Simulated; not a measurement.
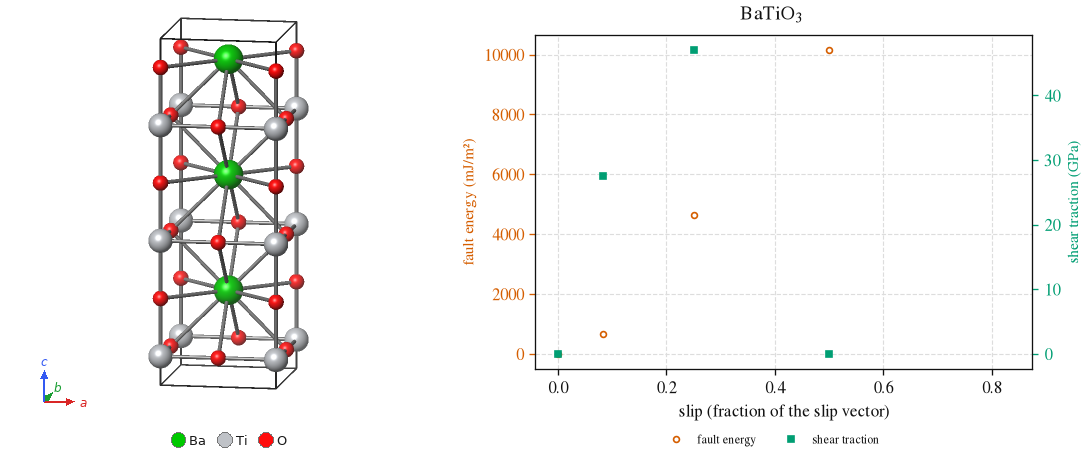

Plotted: fault energy and shear traction against slip for BaTiO₃, space group Pm-3m (No. 221). The cell is drawn beside the plot.

Structure:
```xyz
15
Lattice="0.0000 -4.0036 0.0000 0.0000 0.0000 -4.0036 12.0108 0.0000 0.0000" Properties=species:S:1:pos:R:3 pbc="T T T"
Ba   11.0099   -2.0018   -2.0018
Ba    3.0027   -2.0018   -2.0018
Ba    7.0063   -2.0018   -2.0018
Ti    1.0009    0.0000    0.0000
Ti    5.0045    0.0000    0.0000
Ti    9.0081    0.0000    0.0000
O    11.0099    0.0000    0.0000
O     3.0027    0.0000    0.0000
O     7.0063    0.0000    0.0000
O     9.0081   -2.0018    0.0000
O     1.0009   -2.0018    0.0000
O     5.0045   -2.0018    0.0000
O     9.0081   -4.0036   -2.0018
O     1.0009   -4.0036   -2.0018
O     5.0045   -4.0036   -2.0018
```

Computed with an electronic-structure code: rigid slide of a crystal across a plane by tilting cell vector c, one fault a cell, unrelaxed, by plane-wave density functional theory with PAW datasets, free energies less that of the undisturbed cell; scalar-relativistic. Level: r2SCAN+U, no spin polarisation.

```
          setting                                        value
      wave cutoff                                       500 eV
           k mesh                                        6×6×2
      occupations                                     Gaussian
   smearing width                                      0.05 eV
          k shift                       (0, 0, 0) (mesh steps)
            start                                      relaxed
height of the cut                0 (fraction of cell vector c)
      slip vector  (1, -1) (multiples of cell vectors a and b)
```

The points at slip 0.6667 and 0.8333 follow from computed ones by symmetry.

The points at slip 0.1667, 0.3333, 0.6667 and 0.8333 are left out of the plot. What values does the calculation give there?

```
slip (fraction of the slip vector)  fault energy (mJ/m²)  shear traction (GPa)
                            0.1667                2447.1                 45.14
                            0.3333                6921.4                 49.65
                            0.6667                6921.4                -49.65
                            0.8333                2447.1                -45.14
```

Note: atoms far too close at some points of the scan.

Time and hardware: 6 of the runs behind this (r2SCAN+U single point; inputs of 15 atoms) needed 25 to 55 s of wall time each (median 45 s), on 2 threads of Arm Neoverse V2. Launch command: `dft run input.yaml --threads 2 --pin off --max-ram 5120MiB --backend cpu --events-out ev --progress --plain --runs-dir out`. The hosts were shared, so the times are rough. The program was a development build.
